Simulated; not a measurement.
Run report: Ti3O7, single-point calculation (part 2 of 2)

Continued. System: Ti3O7 (slab, 10 atoms in the cell). Method: DFT, RPBE, plane waves, PAW, spin-polarised; cutoff 420 eV, 9×6×1 k-mesh, Gaussian smearing of 0.05 eV, collinear spins. The structure derives from an entry of the Crystallography Open Database.

Geometry of the input (Å; fractional positions):
```
2.9390  0.0000  0.0000
0.0000  4.5912  0.0000
0.0000  0.0000  25.3870
O  0.5000  0.1956  0.3348
Ti 0.0000  0.0000  0.3702
O  0.5000  0.8044  0.4056
O  0.0000  0.3044  0.4252
Ti 0.4586  0.5096  0.4604
O  -0.0166  0.7004  0.4957
O  0.5216  0.2099  0.5191
Ti -0.1208  -0.0814  0.5621
O  0.3766  0.8232  0.5989
O  0.7340  0.3184  0.5664
```

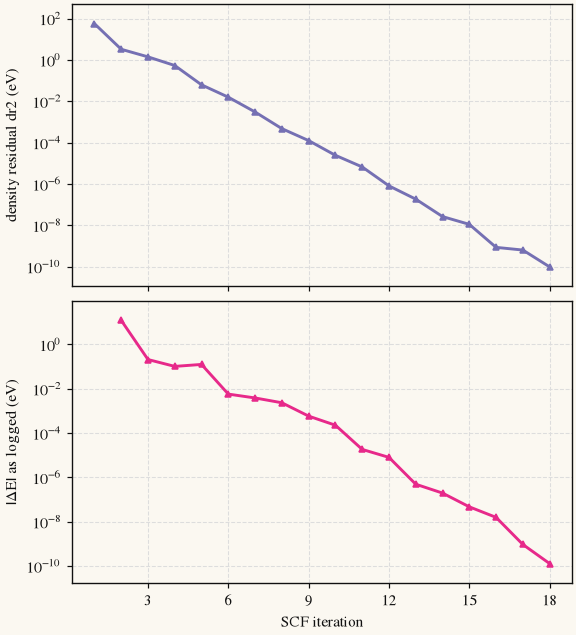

**Figure 1.** Convergence of the self-consistent field: density residual dr2 and size of the energy change against the SCF iteration. The residual falls at every step.

```
WARN: the starting moments were not kept: the SCF closed with an absolute magnetisation of 9.8e-6 μB, where they sum to 2 μB in size (1 site). That is at most 0.1 of that sum. Measured as dr2_m measures the in/out step, that magnetisation stands 1.8e-11 eV from none, at or under the dr2_threshold of 1.0e-7 eV: it is no larger than a step whose dr2_m would equal this threshold. The system may hold no moment; this SCF shows only that its start led to no more than that. To try another start: raise the starting moments (crystal.atoms[].spin, magnetization.per_species, magnetization.initial_magnetization, or on a non-collinear deck that types none of these the spinor_matrix: blocks that start its atoms; where the total moment is fixed, keep their sum and leave initial_magnetization as it is; typed ones take the place of any that the run laid by itself, positive ones on a crystal's lanthanoids without a Hubbard term where scf.initial_density.shell_occupations: [] is typed) or, if the notice of its spin-set hold's release reads "site moments contracting" or "site moments show no strong build", lengthen the hold (scf.mixing.spin_hold: { on: { confirm: 4 } }). Each may lead to a state that holds a moment. A second SCF, from the converged charge density, with the starting moments and any scf.initial_density.shell_occupations laid on it anew, would have followed, and was not run: the deck does not ask for one (magnetization.retry_lost_moments is false, the default). To let it run, set magnetization.retry_lost_moments: true and run the deck again, where that key's refused combinations let it; where memory then withholds it, that run's warning says so.
this state was not tested for a lower state beside it, because the mixer in use, unlike msr1, does not test its closes by its own steps (another_mixer; see scf.mixing.algorithm and scf.lower_state_search)
SCF converged after 18 iterations
Magnetization: 0.0000 μB (39.0000 up, 39.0000 down)
Absolute magnetization: 0.0000 μB (∫|ρ↑−ρ↓|, with the PAW one-centre terms)
Spin contamination: 0.0000 ħ² per cell (⟨S²⟩ above its minimum at these occupations)
Per-site moments (μB) at R_I (Å): [(8.584357753048117e-7, 0.8011173834634975), (-6.077690591283897e-7, 0.8011173824952053), (2.821049171165451e-7, 0.8011173824952053), (1.8878347175694463e-7, 0.7714818805745698), (-3.746483327725931e-8, 0.7714818805745698), (4.116406455491872e-7, 0.7742296983497114), (-9.73929334168895e-7, 0.5951336190796007), (-7.632378808086013e-7, 0.7377654022270249), (2.0997403797874057e-6, 0.7377654022270249), (-8.050670005292278e-8, 0.5951336190796007)]
Free energy (F): -11503.445479 eV
Harris-Foulkes:  -11503.445479 eV  (|F-HF|=9.64e-11)
Internal energy: -11503.445479 eV  (E = F + TS)
E sigma→0 (E₀):  -11503.445479 eV
Fermi energy:    -1.069797 eV
Dipole field:    D = -0.031184 V/Å  (p = -0.059035 e·Å, saw-weighted, corrected)
Work function:   Φ+ = 6.3304 eV   Φ− = 5.5387 eV
Levels:          The Fermi level and band energies are counted from a zero that moves with the ramp; work functions are not
--- Per-component energies (eV) ---
  E_band       = -1474.790551
  E_kinetic    = 2045.695549
  E_local      = -91690.757155  (includes V_loc(G=0)·N_el)
  E_nonlocal   = 337.562968
  E_hartree    = 44803.181827
  E_xc         = -814.445859
  E_vxc        = -1028.759729  (∫ρ·V_xc dr)
  E_paw        = -4263.556399  (= ΣΔE_a)
  E_vpaw       = -745.209375  (= ΣTr[D̂ρ^β])
  E_aug_tail   = 0.017215  (compensation charges beyond the density's cutoff)
  E_efield     = 0.000920  (sawtooth field / dipole correction)
  E_vefield    = 0.296891  (∫n·V_field dr)
  E_ewald      = 38079.158573
  E_core_change = -0.303118  (= ΣΔE_core)
  E_smearing   = -0.000000  (= −TS)
  E_closure    = -0.000000  (closes the sum)
  Σ components = -11503.445479   (vs F -11503.445479, Δ=0.00e0)
--- Forces (eV/Å), atoms counted from 1 ---
  atom   1  O      0.02435333    -1.97351313     0.48190483
  atom   2  Ti    -0.04071926     3.79358847    -0.89556454
  atom   3  O      0.02009441    -1.09945943    -0.17335157
  atom   4  O     -0.04514985    -0.79397074    -0.39750330
  atom   5  Ti     0.05027497    -0.03419594    -0.00141071
  atom   6  O      0.03067453     0.17853726     0.01874023
  atom   7  O     -0.25053641    -0.18068638    -0.41070417
  atom   8  Ti     0.06069574    -0.05677513     0.15580169
  atom   9  O      0.00491089    -0.21541184     0.62198193
  atom  10  O      0.14540611     0.38188707     0.60011306
  max |Σ_I F_I| component: 7.45e-6 eV/Å
--- Band table (eV; the first three rows and the last of 56) ---
  k-point 0 ↑: bands = ["-59.5175", "-59.4434", "-58.5924", "-35.8121", "-35.7157", "-35.6852", "-35.5689", "-35.5547", "-35.3682", "-34.9660", "-34.8112", "-34.7044", "-23.8048", "-20.5070", "-19.8460", "-19.2897", "-18.8651", "-18.2673", "-16.6613", "-8.1256", "-8.0081", "-7.4173", "-7.1742", "-6.5859", "-6.5117", "-6.1133", "-6.0285", "-5.4260", "-5.1364", "-4.8937", "-4.5449", "-4.4291", "-4.1671", "-3.8548", "-3.6803", "-3.3285", "-3.2466", "-2.7982", "-2.2205", "-0.3878", "0.1139", "0.2366", "0.3723", "0.4272", "1.1190", "1.2892", "1.4963", "1.9439", "2.3750", "2.9942"]
  k-point 1 ↑: bands = ["-59.5174", "-59.4434", "-58.5923", "-35.8137", "-35.7146", "-35.6866", "-35.5681", "-35.5546", "-35.3683", "-34.9674", "-34.8119", "-34.7045", "-23.7863", "-20.4671", "-19.8737", "-19.3170", "-18.8701", "-18.2722", "-16.6471", "-8.1686", "-7.9401", "-7.4603", "-7.1592", "-6.5863", "-6.4028", "-6.1267", "-6.0123", "-5.4491", "-5.1324", "-4.9872", "-4.5844", "-4.3467", "-4.1408", "-3.9178", "-3.7047", "-3.3915", "-3.2935", "-2.9214", "-2.1919", "-0.3828", "0.1044", "0.1979", "0.4253", "0.5048", "1.1394", "1.2993", "1.4764", "1.9184", "2.4064", "3.0311"]
  k-point 2 ↑: bands = ["-59.5172", "-59.4435", "-58.5923", "-35.8169", "-35.7128", "-35.6894", "-35.5665", "-35.5543", "-35.3684", "-34.9705", "-34.8131", "-34.7046", "-23.7490", "-20.3657", "-19.9538", "-19.3687", "-18.8801", "-18.2818", "-16.6188", "-8.1987", "-7.9443", "-7.3984", "-7.1714", "-6.5937", "-6.2360", "-6.1233", "-5.8859", "-5.5206", "-5.1327", "-5.0277", "-4.7610", "-4.4089", "-4.1857", "-3.9428", "-3.6855", "-3.4949", "-3.3300", "-3.1498", "-2.1543", "-0.3908", "0.0955", "0.1885", "0.4417", "0.7386", "1.1342", "1.2554", "1.5232", "1.8779", "2.4574", "2.9748"]
  k-point 27 ↓: bands = ["-59.4751", "-59.4019", "-58.5459", "-36.0222", "-35.8365", "-35.7036", "-35.6719", "-35.6192", "-35.4821", "-35.2665", "-34.8557", "-34.7498", "-23.4727", "-19.8149", "-19.6910", "-19.3774", "-18.5185", "-18.2101", "-16.6479", "-8.0806", "-7.7270", "-7.3724", "-7.1121", "-6.9494", "-6.3199", "-6.1247", "-5.9738", "-5.8509", "-5.2246", "-5.0446", "-4.8106", "-4.4472", "-4.2229", "-4.1121", "-3.7071", "-3.6519", "-3.3552", "-2.9642", "-1.9908", "-0.4661", "0.0460", "0.6187", "0.8666", "1.0031", "1.0738", "1.1781", "1.4169", "1.5892", "1.9195", "2.3521"]
```

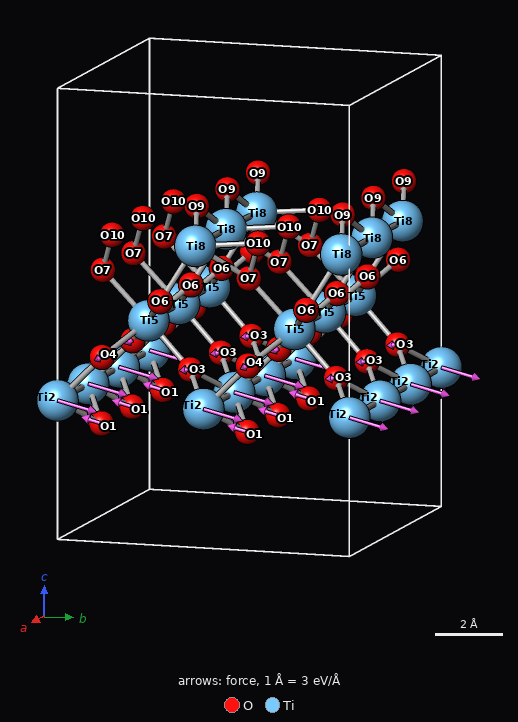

**Figure 2.** Forces on the atoms as pink arrows (ball-and-stick view of the 3 × 2 repeat of the cell, with the vacuum cut short, seen slightly off an axis; atoms are numbered from 1 in the order of the input); the smallest are left out. The largest act on Ti2 (3.90 eV/Å); O1 (2.03 eV/Å). The geometry is not a stationary point of this energy.

### Results in brief

- outcome: converged
- electrons treated: 78
- free energy: −11503.4455 eV
- Fermi energy: −1.070 eV
- gap on the k-point mesh: 1.21 eV
- net moment of the cell: 0.00 μB
- integrated absolute moment: 0.00 μB
- largest force (length of the vector): 3.898 eV/Å
- wall time: 31 s (CPU time 62 s)
- peak memory: 1 GiB

### Remarks

Settings noted for this run: hamiltonian.xc set to rpbe (from pbesol); basis.ecutwfc removed. The program warns: starting moments were lost or changed; no lower state was ruled out.

Hardware used: 2 threads of AMD EPYC 9R45 (Zen 5). The host was shared, and the program was a development build.
